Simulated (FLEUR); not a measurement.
# Energy of SnO along an even scaling of the cell

System: SnO (4 atoms in the cell).
Method: Kohn-Sham DFT of a periodic cell, PBEsol, all-electron, no spin polarisation (FLEUR MaX-R8.1 (later development tree)).

The 7 runs differ only in the geometry, by an even scaling of the cell at fixed fractional positions. The structure derives from a Materials Project entry.

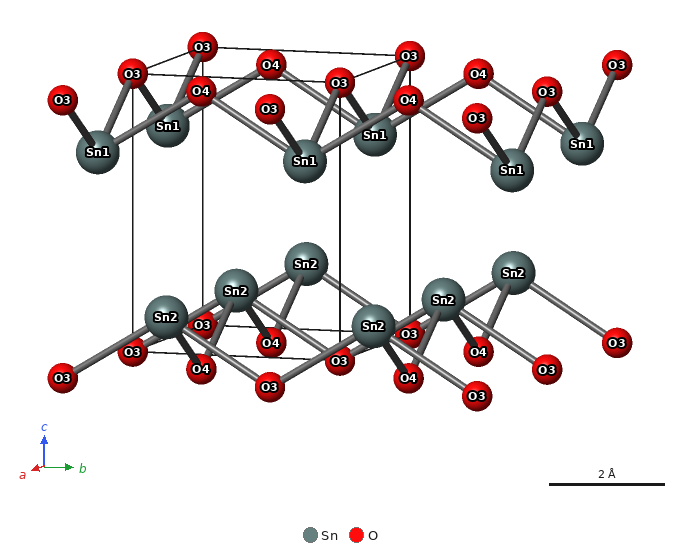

Figure 1. The structure of run 4 (ball-and-stick view of the cell of the calculation, repeated 2 × 2 × 1, seen slightly off an axis; atoms are numbered from 1 in the order of the input). An atom can appear more than once, as a periodic image.

## Input of run 4
```
<?xml version="1.0" encoding="UTF-8" standalone="no"?>
<fleurInput fleurInputVersion="0.39">
   <comment>
      SnO                                                                                                 
   </comment>
   <calculationSetup>
      <cutoffs Kmax="4.53" Gmax="14.0" GmaxXC="14.0" numbands="0"/>
      <scfLoop itmax="60" minDistance="0.00001" maxIterBroyd="15" imix="Anderson" alpha="0.05" precondParam="0.0" spinf="2.0" sdNocoIR="T"/>
      <coreElectrons ctail="T" frcor="F" kcrel="0" coretail_lmax="0"/>
      <xcFunctional name="PBEs" relativisticCorrections="F"/>
      <magnetism jspins="1"/>
      <soc l_soc="F" theta="0.0" phi="0.0" spav="F"/>
      <expertModes spex="0" secvar="F"/>
      <geometryOptimization l_f="T" forcealpha="1.0" forcemix="BFGS" epsdisp="0.0005" epsforce="0.0002"/>
      <ldaU l_linMix="F" mixParam="0.05" spinf="1.0"/>
   </calculationSetup>
   <cell>
      <bzIntegration valenceElectrons="56.0" mode="hist" fermiSmearingEnergy="0.00183747">
         <kPointListSelection listName="default-1"/>
         <!-- k-points included here -->
         <xi:include xmlns:xi="http://www.w3.org/2001/XInclude" href="kpts.xml"> </xi:include>
      </bzIntegration>
      <!-- symmetry operations included here -->
      <xi:include xmlns:xi="http://www.w3.org/2001/XInclude" href="sym.xml"> </xi:include>
      <bulkLattice scale="1.0">
         <bravaisMatrix>
            <row-1>    7.2068394884961444     0.0000000000000000     0.0000000000000000</row-1>
            <row-2>    0.0000000000000000     7.2068394884961444     0.0000000000000000</row-2>
            <row-3>    0.0000000000000000     0.0000000000000000     9.2349277316651968</row-3>
         </bravaisMatrix>
      </bulkLattice>
   </cell>
   <atomSpecies>
      <species name="Tin (Sn)" element="Sn" atomicNumber="50">
         <mtSphere radius="2.19" gridPoints="747" logIncrement="0.017"/>
         <atomicCutoffs lmax="9" lnonsphr="9"/>
         <electronConfig flipSpins="F">
            <coreConfig>(1s1/2) (2s1/2) (2p1/2) (2p3/2) (3s1/2) (3p1/2) (3p3/2) (3d3/2) (3d5/2)</coreConfig>
            <valenceConfig>(4s1/2) (4p1/2) (4p3/2) (5s1/2) (4d3/2) (4d5/2) (5p1/2) (5p3/2)</valenceConfig>
            <stateOccupation state="(5p1/2)" spinUp="0.333333" spinDown="0.333333"/>
            <stateOccupation state="(5p3/2)" spinUp="0.666667" spinDown="0.666667"/>
         </electronConfig>
         <energyParameters s="5" p="5" d="4" f="4"/>
         <lo type="SCLO" l="0" n="4" eDeriv="0"/>
         <lo type="SCLO" l="1" n="4" eDeriv="0"/>
         <lo type="SCLO" l="1" n="4" eDeriv="1"/>
         <lo type="SCLO" l="2" n="4" eDeriv="2"/>
         <lo type="SCLO" l="3" n="4" eDeriv="2"/>
      </species>
      <species name="Oxygen (O)" element="O" atomicNumber="8">
         <mtSphere radius="1.59" gridPoints="539" logIncrement="0.02"/>
         <atomicCutoffs lmax="8" lnonsphr="8"/>
         <electronConfig flipSpins="F">
            <coreConfig>(1s1/2)</coreConfig>
            <valenceConfig>(2s1/2) (2p1/2) (2p3/2)</valenceConfig>
            <stateOccupation state="(2p1/2)" spinUp="0.666667" spinDown="0.666667"/>
            <stateOccupation state="(2p3/2)" spinUp="1.333333" spinDown="1.333333"/>
         </electronConfig>
         <energyParameters s="2" p="2" d="3" f="4"/>
         <lo type="SCLO" l="0" n="2" eDeriv="2"/>
         <lo type="SCLO" l="1" n="2" eDeriv="2"/>
         <lo type="SCLO" l="2" n="3" eDeriv="2"/>
      </species>
   </atomSpecies>
   <atomGroups>
      <atomGroup species="Tin (Sn)">
         <relPos label="                   1">1.000/4.000 -1.000/4.000 -.2353738600</relPos>
         <relPos label="                   2">-1.000/4.000 1.000/4.000 .2353738600</relPos>
         <force calculate="T" relaxXYZ="TTT"/>
      </atomGroup>
      <atomGroup species="Oxygen (O)">
         <relPos label="                   3">-1.000/4.000 -1.000/4.000 .0000000000</relPos>
         <relPos label="                   4">1.000/4.000 1.000/4.000 .0000000000</relPos>
         <force calculate="T" relaxXYZ="TTT"/>
      </atomGroup>
   </atomGroups>
   <output dos="F" band="F" slice="F">
      <checks vchk="F" cdinf="F"/>
      <bandDOS minEnergy="-.5*Htr" maxEnergy="0.5*Htr" sigma="0.015" storeEVData="T"/>
      <vacuumDOS vacdos="F" integ="F" star="F" nstars="0" locx1="0.0" locy1="0.0" locx2="0.0" locy2="0.0" nstm="0" tworkf="0.0"/>
      <unfoldingBand unfoldBand="F" supercellX="1" supercellY="1" supercellZ="1"/>
      <plotting iplot="0" polar="F">
         <plot TwoD="T" vec1="  1.0  0.0  0.0" vec2="  0.0  1.0  0.0" vec3="  0.0  0.0  1.0" zero="  0.0  0.0  0.0" file="plot"/>
      </plotting>
      <chargeDensitySlicing numkpt="0" minEigenval="0.0" maxEigenval="0.0" nnne="0" pallst="F"/>
      <specialOutput eonly="F"/>
      <moessbauerParams electricFieldGradient="T" isomerShift="T" coreHyperfine="T" valenceHyperfine="T"/>
      <magneticCircularDichroism mcd="F" energyLo="-10.0" energyUp="0.0"/>
   </output>
  <!-- We include the file relax.xml here to enable relaxations (see documentation) -->
  <xi:include xmlns:xi="http://www.w3.org/2001/XInclude" href="relax.xml"> <xi:fallback/> </xi:include>
</fleurInput>
```

Command:
```bash
inpgen -f crystal.txt -profile fastHighL; mpirun -n 4 fleur_MPI -pe_per_kpt 1
```

Lattice vectors (Å) and fractional positions of run 4:
```
   3.813695    0.000000    0.000000
   0.000000    3.813695    0.000000
   0.000000    0.000000    4.886913
Sn  0.500000  0.000000  0.764626
Sn  0.000000  0.500000  0.235374
O   0.000000  0.000000  0.000000
O   0.500000  0.500000  0.000000
```

Run 2 has the same physical settings and fractional positions; its lattice vectors (Å) are:
```
   3.762152    0.000000    0.000000
   0.000000    3.762152    0.000000
   0.000000    0.000000    4.820866
```

## Results, with one run withheld

| run | volume per atom (Å³) | free energy per atom, from the lowest run given (meV) | gap on the mesh (eV) |
| --- | --- | --- | --- |
| 1 | 16.703 | 16.60 | 0.13 |
| 2 | 17.058 | ? | ? |
| 3 | 17.414 | 0.79 | 0.28 |
| 4 | 17.769 | 0.00 | 0.35 |
| 5 | 18.125 | 3.22 | 0.42 |
| 6 | 18.480 | 10.23 | 0.49 |
| 7 | 18.835 | 20.44 | 0.55 |

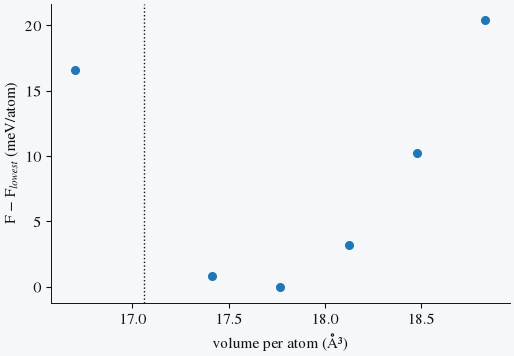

Figure 2. Free energy per atom of the runs given; the dotted line marks run 2.

What should run 2 give?

A cubic polynomial in V^(−2/3) (the Birch–Murnaghan form), fitted to the 6 runs given, misses them by at most 0.04 meV per atom. With x = V^(−2/3) − 0.14633 Å⁻², it reads F = 0.47541 − 1228.9 x + 5.3767e+05 x² + 5.4592e+05 x³ (meV per atom). At run 2 it gives 6.17 meV per atom, and the run itself gives 6.08. The fit has its minimum at 17.658 Å³ per atom, where V d²F/dV² gives 94.6 GPa. Cell shape and fractional positions are held, so this is the stiffness under even scaling; the relaxed bulk modulus wasn't computed and can be far lower in a crystal of layers, chains or molecules like this one. The gap on the mesh goes, without turning, from 0.13 eV in run 1 to 0.55 eV in run 7; run 2 has 0.21 eV. These are gaps of this functional on this mesh, which can miss the band edges; they aren't the measured gap.

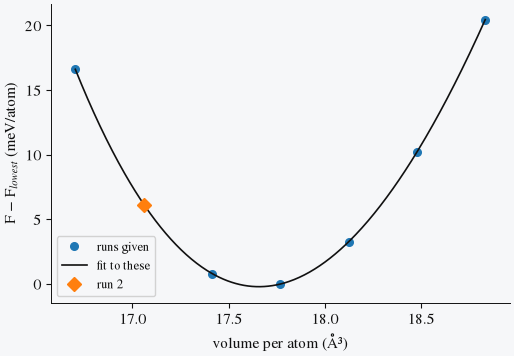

Figure 3. The fit and the withheld run.

## Output (run 2)
```
Welcome to FLEUR        (www.flapw.de)
      MaX-Release 8.1          (www.max-centre.eu)

 ========== k-point set info ==========
 Selected k-point list: default-1
 k-point list type: mesh
 7 x 7 x 6
 Number of k points: 40

 ------------Calculation Setup---------------------------
 Number of MPI-tasks      :            4
 Number of PE/node        :            4
 Number of OMP-threads    :            1
 Using exactly            1  PE per kpt
 Using exactly            1  PE per kpt
 Using exactly            1  PE per kpt
 k-points in parallel     :            4
 pe's per k-point         :            1
 No of k-point loops      :           10
 Using exactly            1  PE per kpt
 Eigenvalue solver        :       lapack
 Number of basis functions:          880
 Approximate size of matrices (H+S) per k-point:         0.012 GB
 --------------------------------------------------------

 Iteration:     1   Distance:      20.90635727 me/bohr^3

 Iteration:     2   Distance:      17.31437427 me/bohr^3

 Iteration:     3   Distance:       5.72226474 me/bohr^3

 Iteration:     4   Distance:       6.04565613 me/bohr^3

 Iteration:     5   Distance:       1.14572590 me/bohr^3

 Iteration:     6   Distance:       0.39730695 me/bohr^3

 Iteration:     7   Distance:       0.26542511 me/bohr^3

 Iteration:     8   Distance:       0.07435957 me/bohr^3

 Iteration:     9   Distance:       0.05813773 me/bohr^3

 Iteration:    10   Distance:       0.01076587 me/bohr^3

 Iteration:    11   Distance:       0.00554999 me/bohr^3

 Iteration:    12   Distance:       0.00212236 me/bohr^3

 Iteration:    13   Distance:       0.00014817 me/bohr^3

 Iteration:    14   Distance:       0.00013702 me/bohr^3

 Iteration:    15   Distance:       0.00002611 me/bohr^3

 Iteration:    16   Distance:       0.00002445 me/bohr^3

 Iteration:    17   Distance:       0.00001481 me/bohr^3

 Iteration:    18   Distance:       0.00000380 me/bohr^3

 ********************************************************************
 Run finished successfully
 Stop message:
   all done
 ********************************************************************
```

Wall-clock times with 4 atoms in the input: PBEsol equation of state (6 runs), 54 to 68 s each; PBEsol single point, 81 s. They ran on 4 MPI ranks of Arm Neoverse V1. The times give a sense of scale, and aren't a controlled comparison. The hosts were shared with other jobs.
